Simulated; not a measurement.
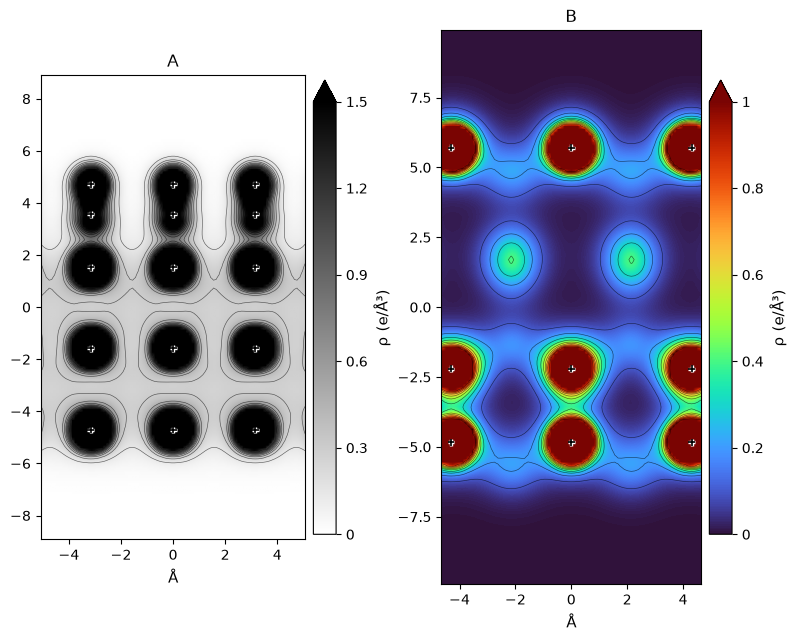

The valence electron density of 2 systems, each on a plane through atoms (crosses mark nuclei in the plane).

Method: DFT PBEsol, scalar-relativistic, plane waves, PAW.

System 1: W$_{5}$CO (slab), the (010) plane of the calculation cell, a cut from vacuum to vacuum. Relaxed with some atoms or directions held in place (force components of up to 1.5 eV/Å remain).

System 2: InAs (slab), the (010) plane of the calculation cell, a cut from vacuum to vacuum. Not relaxed (largest force 0.5 eV/Å).

```
CELL_PARAMETERS angstrom
4.30449 0.00000 0.00000
-2.15224 3.72780 0.00000
0.00000 0.00000 26.42245
ATOMIC_POSITIONS crystal
As 0.00000 0.00000 0.28385
In 0.33333 0.66667 0.31710
As 0.33333 0.66667 0.41687
In 0.66667 0.33333 0.45012
As 0.66667 0.33333 0.54988
In 0.00000 0.00000 0.58313
As 0.00000 0.00000 0.68290
In 0.33333 0.66667 0.71615
```

Question: Match each panel to its system.

Answer: Panel A is system 1, W$_{5}$CO: the plane holds W, C and O. C–O (1.15 Å): ρ is about 3.9 e/Å³ halfway. Panel B is system 2, InAs: the plane holds In and As. In–As (2.64 Å): the density is about 0.39 e/Å³ at the midpoint.

Wall-clock times: PBEsol single point (8 atoms), 44 s; PBEsol relaxation (7 atoms), 2.3 min. They ran on one thread of Intel Xeon Platinum 8259CL (Skylake/Cascade Lake). This isn't a like-for-like benchmark. The hosts were shared with other jobs. The program was a development build.
